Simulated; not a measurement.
Field-gradient calculation of C$_{53}$N (charge +1) (part 3 of 3)

C$_{53}$N (defect cell, 54 atoms in the cell, total charge +1); DFT, PBE, plane-wave PAW, default files, scalar-relativistic, no spin polarisation; cutoff 420 eV, 3×3×3 k-mesh, Fermi–Dirac smearing of 0.01 eV. The structure derives from an entry of the Crystallography Open Database. It belongs to a series of runs on one base structure; here: N on a C site, charge +1, host positions.

## File rho_z.tsv, continued
```
# site	6	0.891685000	2.675055000	2.675055000
# site	6	2.675055000	4.458425000	2.675055000
# site	6	4.458425000	6.241795000	2.675055000
# site	6	2.675055000	2.675055000	4.458425000
# site	6	4.458425000	4.458425000	4.458425000
# site	6	6.241795000	6.241795000	4.458425000
# site	6	4.458425000	2.675055000	6.241795000
# site	6	6.241795000	4.458425000	6.241795000
# site	6	8.025165000	6.241795000	6.241795000
# site	6	0.891685000	4.458425000	4.458425000
# site	6	2.675055000	6.241795000	4.458425000
# site	6	4.458425000	8.025165000	4.458425000
# site	6	2.675055000	4.458425000	6.241795000
# site	6	4.458425000	6.241795000	6.241795000
# site	6	6.241795000	8.025165000	6.241795000
# site	6	4.458425000	4.458425000	8.025165000
# site	6	6.241795000	6.241795000	8.025165000
# site	6	8.025165000	8.025165000	8.025165000
0.000000	9.638257e-1
0.140115	1.065362e0
0.280230	1.111344e0
0.420344	1.084933e0
0.560459	9.954210e-1
0.700574	8.722971e-1
0.840689	7.464155e-1
0.980803	6.343960e-1
1.120918	5.401926e-1
1.261033	4.656907e-1
1.401148	4.150133e-1
1.541263	3.923619e-1
1.681377	3.998454e-1
1.821492	4.368737e-1
1.961607	5.004391e-1
2.101722	5.864878e-1
2.241836	6.921378e-1
2.381951	8.140817e-1
2.522066	9.400600e-1
2.662181	1.043767e0
2.802296	1.094769e0
2.942410	1.076081e0
3.082525	9.941544e-1
3.222640	8.751448e-1
3.362755	7.493825e-1
3.502870	6.357305e-1
3.642984	5.401975e-1
3.783099	4.651312e-1
3.923214	4.143636e-1
4.063329	3.918190e-1
4.203443	3.994532e-1
4.343558	4.365699e-1
4.483673	5.000204e-1
4.623788	5.855232e-1
4.763903	6.900659e-1
4.904017	8.107678e-1
5.044132	9.363100e-1
5.184247	1.041090e0
5.324362	1.094562e0
5.464476	1.078763e0
5.604591	9.986382e-1
5.744706	8.792158e-1
5.884821	7.511082e-1
6.024936	6.346906e-1
6.165050	5.372894e-1
6.305165	4.615495e-1
6.445280	4.111136e-1
6.585395	3.898645e-1
6.725509	3.999577e-1
6.865624	4.412113e-1
7.005739	5.109193e-1
7.145854	6.038188e-1
7.285969	7.144232e-1
7.426083	8.382003e-1
```

## File v_z.tsv
```
# z_ang	v_es[eV]	v_tot[eV]
# format = dft-planar-average/11
# xc	pbe
# density_cutoff_ev	1680
# datasets	N=:simpson_from_first_knot:soft	C=:simpson_from_first_knot:soft
# lattice	0.000000000	5.350110000	5.350110000
# lattice	5.350110000	0.000000000	5.350110000
# lattice	5.350110000	5.350110000	0.000000000
# sites	54
# site	7	0.000000000	0.000000000	0.000000000
# site	6	1.783370000	1.783370000	0.000000000
# site	6	3.566740000	3.566740000	0.000000000
# site	6	1.783370000	0.000000000	1.783370000
# site	6	3.566740000	1.783370000	1.783370000
# site	6	5.350110000	3.566740000	1.783370000
# site	6	3.566740000	0.000000000	3.566740000
# site	6	5.350110000	1.783370000	3.566740000
# site	6	7.133480000	3.566740000	3.566740000
# site	6	0.000000000	1.783370000	1.783370000
# site	6	1.783370000	3.566740000	1.783370000
# site	6	3.566740000	5.350110000	1.783370000
# site	6	1.783370000	1.783370000	3.566740000
# site	6	3.566740000	3.566740000	3.566740000
# site	6	5.350110000	5.350110000	3.566740000
# site	6	3.566740000	1.783370000	5.350110000
# site	6	5.350110000	3.566740000	5.350110000
# site	6	7.133480000	5.350110000	5.350110000
# site	6	0.000000000	3.566740000	3.566740000
# site	6	1.783370000	5.350110000	3.566740000
# site	6	3.566740000	7.133480000	3.566740000
# site	6	1.783370000	3.566740000	5.350110000
# site	6	3.566740000	5.350110000	5.350110000
# site	6	5.350110000	7.133480000	5.350110000
# site	6	3.566740000	3.566740000	7.133480000
# site	6	5.350110000	5.350110000	7.133480000
# site	6	7.133480000	7.133480000	7.133480000
# site	6	0.891685000	0.891685000	0.891685000
# site	6	2.675055000	2.675055000	0.891685000
# site	6	4.458425000	4.458425000	0.891685000
# site	6	2.675055000	0.891685000	2.675055000
# site	6	4.458425000	2.675055000	2.675055000
# site	6	6.241795000	4.458425000	2.675055000
# site	6	4.458425000	0.891685000	4.458425000
# site	6	6.241795000	2.675055000	4.458425000
# site	6	8.025165000	4.458425000	4.458425000
# site	6	0.891685000	2.675055000	2.675055000
# site	6	2.675055000	4.458425000	2.675055000
# site	6	4.458425000	6.241795000	2.675055000
# site	6	2.675055000	2.675055000	4.458425000
# site	6	4.458425000	4.458425000	4.458425000
# site	6	6.241795000	6.241795000	4.458425000
# site	6	4.458425000	2.675055000	6.241795000
# site	6	6.241795000	4.458425000	6.241795000
# site	6	8.025165000	6.241795000	6.241795000
# site	6	0.891685000	4.458425000	4.458425000
# site	6	2.675055000	6.241795000	4.458425000
# site	6	4.458425000	8.025165000	4.458425000
# site	6	2.675055000	4.458425000	6.241795000
# site	6	4.458425000	6.241795000	6.241795000
# site	6	6.241795000	8.025165000	6.241795000
# site	6	4.458425000	4.458425000	8.025165000
# site	6	6.241795000	6.241795000	8.025165000
# site	6	8.025165000	8.025165000	8.025165000
0.000000	-4.777281e0	-1.988548e1
0.140115	-6.668661e0	-2.225431e1
0.280230	-7.514428e0	-2.329548e1
0.420344	-7.272961e0	-2.297711e1
0.560459	-5.933445e0	-2.128224e1
0.700574	-3.606613e0	-1.832114e1
0.840689	-6.811752e-1	-1.455060e1
0.980803	2.525130e0	-1.042536e1
1.120918	5.827959e0	-6.256412e0
1.261033	8.808047e0	-2.540661e0
1.401148	1.089336e1	7.299447e-2
1.541263	1.175923e1	1.176017e0
1.681377	1.152453e1	8.493836e-1
1.821492	1.011164e1	-9.668188e-1
1.961607	7.576124e0	-4.156064e0
2.101722	4.429315e0	-8.122004e0
2.241836	1.203212e0	-1.225645e1
2.381951	-1.805961e0	-1.616289e1
2.522066	-4.427003e0	-1.952511e1
2.662181	-6.268826e0	-2.184785e1
2.802296	-7.067919e0	-2.284735e1
2.942410	-6.800734e0	-2.250916e1
3.082525	-5.463077e0	-2.082570e1
3.222640	-3.167754e0	-1.790773e1
3.362755	-2.999709e-1	-1.420088e1
3.502870	2.857680e0	-1.012413e1
3.642984	6.126555e0	-5.983338e0
3.783099	9.067921e0	-2.298132e0
3.923214	1.111509e1	2.835237e-1
4.063329	1.194414e1	1.358030e0
4.203443	1.167407e1	1.005994e0
4.343558	1.022662e1	-8.382210e-1
4.483673	7.657400e0	-4.056447e0
4.623788	4.477891e0	-8.051391e0
4.763903	1.221542e0	-1.221427e1
4.904017	-1.812972e0	-1.614638e1
5.044132	-4.451651e0	-1.953057e1
5.184247	-6.302537e0	-2.187092e1
5.324362	-7.104653e0	-2.288457e1
5.464476	-6.840057e0	-2.256008e1
5.604591	-5.511176e0	-2.089425e1
5.744706	-3.234722e0	-1.799942e1
5.884821	-3.951518e-1	-1.431702e1
6.024936	2.730407e0	-1.026198e1
6.165050	5.969305e0	-6.137754e0
6.305165	8.887501e0	-2.462557e0
6.445280	1.092045e1	1.135342e-1
6.585395	1.174738e1	1.190766e0
6.725509	1.146166e1	8.196660e-1
6.865624	9.981353e0	-1.076609e0
7.005739	7.388061e0	-4.343413e0
7.145854	4.191797e0	-8.372220e0
7.285969	9.241996e-1	-1.255385e1
7.426083	-2.118991e0	-1.649117e1
```

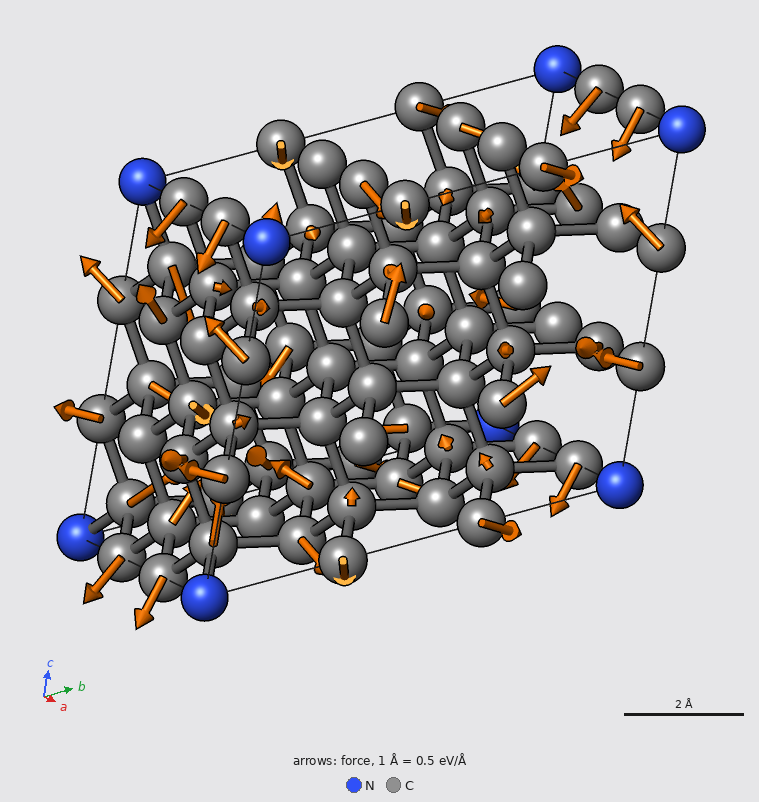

**Figure 1.** Forces on the atoms as orange arrows (ball-and-stick view of the cell of the calculation, seen slightly off an axis); the smallest are left out. The largest act on C28, C30, C34, C46 (0.82 eV/Å); C2, C3, C4, C6, C7, C8 and 6 more (0.54 eV/Å); C29, C31, C32, C37, C38, C40 (0.46 eV/Å). Atoms are counted from 1 in the order of the input and aren't labelled in the picture. The geometry is not a stationary point of this energy.

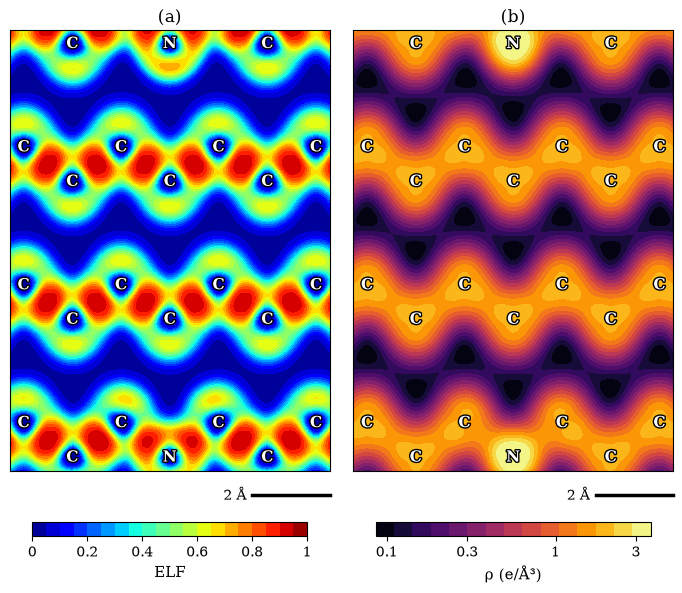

**Figure 2.** (a) ELF; (b) valence charge density (pseudo) on the (11̄0) plane of the calculation cell. The plane passes through N and C nuclei. C–N (1.54 Å): ρ at the midpoint is about 1.6 e/Å³; the ELF peaks at about 0.90 between the atoms (a covalent bond). Away from the nuclei the density in this plane falls to 0.09 e/Å³ at its lowest. In a PAW calculation such maps are meaningful between the atoms, not at the nuclei.

This output came from the following input.

## The input
```yaml
crystal:
  lattice:
    - [0.0, 5.35011, 5.35011]
    - [5.35011, 0.0, 5.35011]
    - [5.35011, 5.35011, 0.0]
  atoms:
    - { symbol: "N", position: [0.0, 0.0, 0.0] }
    - { symbol: C, position: [0.0, 0.0, 0.3333333333] }
    - { symbol: C, position: [0.0, 0.0, 0.6666666667] }
    - { symbol: C, position: [0.0, 0.3333333333, 0.0] }
    - { symbol: C, position: [0.0, 0.3333333333, 0.3333333333] }
    - { symbol: C, position: [0.0, 0.3333333333, 0.6666666667] }
    - { symbol: C, position: [0.0, 0.6666666667, 0.0] }
    - { symbol: C, position: [0.0, 0.6666666667, 0.3333333333] }
    - { symbol: C, position: [0.0, 0.6666666667, 0.6666666667] }
    - { symbol: C, position: [0.3333333333, 0.0, 0.0] }
    - { symbol: C, position: [0.3333333333, 0.0, 0.3333333333] }
    - { symbol: C, position: [0.3333333333, 0.0, 0.6666666667] }
    - { symbol: C, position: [0.3333333333, 0.3333333333, 0.0] }
    - { symbol: C, position: [0.3333333333, 0.3333333333, 0.3333333333] }
    - { symbol: C, position: [0.3333333333, 0.3333333333, 0.6666666667] }
    - { symbol: C, position: [0.3333333333, 0.6666666667, 0.0] }
    - { symbol: C, position: [0.3333333333, 0.6666666667, 0.3333333333] }
    - { symbol: C, position: [0.3333333333, 0.6666666667, 0.6666666667] }
    - { symbol: C, position: [0.6666666667, 0.0, 0.0] }
    - { symbol: C, position: [0.6666666667, 0.0, 0.3333333333] }
    - { symbol: C, position: [0.6666666667, 0.0, 0.6666666667] }
    - { symbol: C, position: [0.6666666667, 0.3333333333, 0.0] }
    - { symbol: C, position: [0.6666666667, 0.3333333333, 0.3333333333] }
    - { symbol: C, position: [0.6666666667, 0.3333333333, 0.6666666667] }
    - { symbol: C, position: [0.6666666667, 0.6666666667, 0.0] }
    - { symbol: C, position: [0.6666666667, 0.6666666667, 0.3333333333] }
    - { symbol: C, position: [0.6666666667, 0.6666666667, 0.6666666667] }
    - { symbol: C, position: [0.0833333333, 0.0833333333, 0.0833333333] }
    - { symbol: C, position: [0.0833333333, 0.0833333333, 0.4166666667] }
    - { symbol: C, position: [0.0833333333, 0.0833333333, 0.75] }
    - { symbol: C, position: [0.0833333333, 0.4166666667, 0.0833333333] }
    - { symbol: C, position: [0.0833333333, 0.4166666667, 0.4166666667] }
    - { symbol: C, position: [0.0833333333, 0.4166666667, 0.75] }
    - { symbol: C, position: [0.0833333333, 0.75, 0.0833333333] }
    - { symbol: C, position: [0.0833333333, 0.75, 0.4166666667] }
    - { symbol: C, position: [0.0833333333, 0.75, 0.75] }
    - { symbol: C, position: [0.4166666667, 0.0833333333, 0.0833333333] }
    - { symbol: C, position: [0.4166666667, 0.0833333333, 0.4166666667] }
    - { symbol: C, position: [0.4166666667, 0.0833333333, 0.75] }
    - { symbol: C, position: [0.4166666667, 0.4166666667, 0.0833333333] }
    - { symbol: C, position: [0.4166666667, 0.4166666667, 0.4166666667] }
    - { symbol: C, position: [0.4166666667, 0.4166666667, 0.75] }
    - { symbol: C, position: [0.4166666667, 0.75, 0.0833333333] }
    - { symbol: C, position: [0.4166666667, 0.75, 0.4166666667] }
    - { symbol: C, position: [0.4166666667, 0.75, 0.75] }
    - { symbol: C, position: [0.75, 0.0833333333, 0.0833333333] }
    - { symbol: C, position: [0.75, 0.0833333333, 0.4166666667] }
    - { symbol: C, position: [0.75, 0.0833333333, 0.75] }
    - { symbol: C, position: [0.75, 0.4166666667, 0.0833333333] }
    - { symbol: C, position: [0.75, 0.4166666667, 0.4166666667] }
    - { symbol: C, position: [0.75, 0.4166666667, 0.75] }
    - { symbol: C, position: [0.75, 0.75, 0.0833333333] }
    - { symbol: C, position: [0.75, 0.75, 0.4166666667] }
    - { symbol: C, position: [0.75, 0.75, 0.75] }
total_charge: 1
kpoints:
  mp_grid: { grid: [3, 3, 3] }
scf:
  occupations: { method: fermi_dirac, width: 0.01 }
hamiltonian:
  xc: pbe
  pseudopotentials: { kind: paw }
output:
  forces: true
  stress: true
  populations: true
  efg:
    quadrupole_moments_barn: { "N": 0.02044 }
    contact_densities: true
  write_density: true
  write_potential: true
  elf: true
  volumetric_format: npy
```

Command:
```bash
dft run input.yaml --threads 1 --pin off --max-ram 3072MiB --backend cpu --events-out ev --progress --plain --runs-dir out
```

## Summary

```csv
quantity,value
outcome,converged
electrons treated,216
free energy,−13689.3627 eV
Fermi energy,14.937 eV
gap on the k-point mesh,3.28 eV
pressure,3.13 GPa
field gradient V_zz (10²¹ V/m²),"N 0.0000, C 0.59, C 0.59, C 0.59, C −0.13, C 0.59, C 0.59, C 0.59 (the first 8 of 54 sites)"
largest force (length of the vector),0.817 eV/Å
hardware,"1 thread of Arm Neoverse V1, 24 GiB of memory available, shared host"
wall time,39 s
peak memory,0.65 GiB
```
